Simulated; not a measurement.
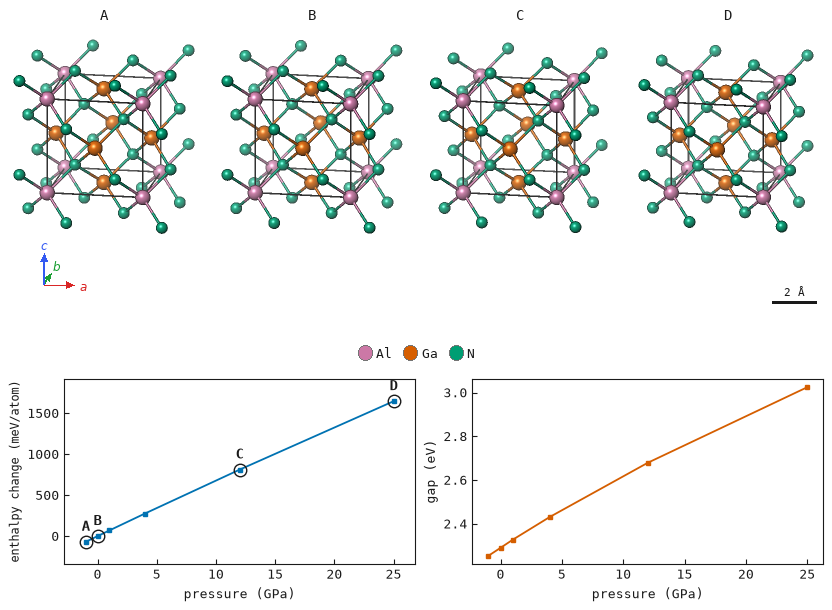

Members of a series of calculations on crystalline AlGa₃N₄ (set up in P-43m), marked on the first curve. A ball-and-stick model of the cell of the calculation, seen slightly off an axis.

Level of theory: DFT PBEsol, scalar-relativistic, plane waves, PAW. (plane-wave cutoff 420 eV; k-point mesh 6 × 6 × 6; occupations gaussian; smearing width 0.02 eV; no spin polarisation)

How does the crystal respond to pressure?

Answer. The structure is relaxed at several pressures. A (pressure −1.0 GPa): enthalpy change −69.7 meV/atom, volume 11.21 Å³ per atom, gap 2.25 eV. B (pressure 0.0 GPa): enthalpy change 0.0 meV/atom, volume 11.15 Å³ per atom, gap 2.29 eV. C (pressure 12.0 GPa): enthalpy change 811 meV/atom, volume 10.54 Å³ per atom, gap 2.68 eV. D (pressure 25.0 GPa): enthalpy change 1645 meV/atom, volume 10.04 Å³ per atom, gap 3.02 eV. The rest compares A with D. Cell: a = b = c 4.476 → 4.314 Å (−3.6 %). Volume −10.4 %. Among the bonded contacts that change: Al–N 1.899 → 1.829 Å, Ga–N 1.951 → 1.881 Å.

Run times: 6 of the runs behind this (inputs of 8 atoms) needed 6.5 to 13 s of wall time each (median 12 s), on 2 threads of Arm Neoverse V2. Of these: PBEsol cell relaxation, 13 s. The hosts were shared, and the program was a development build.
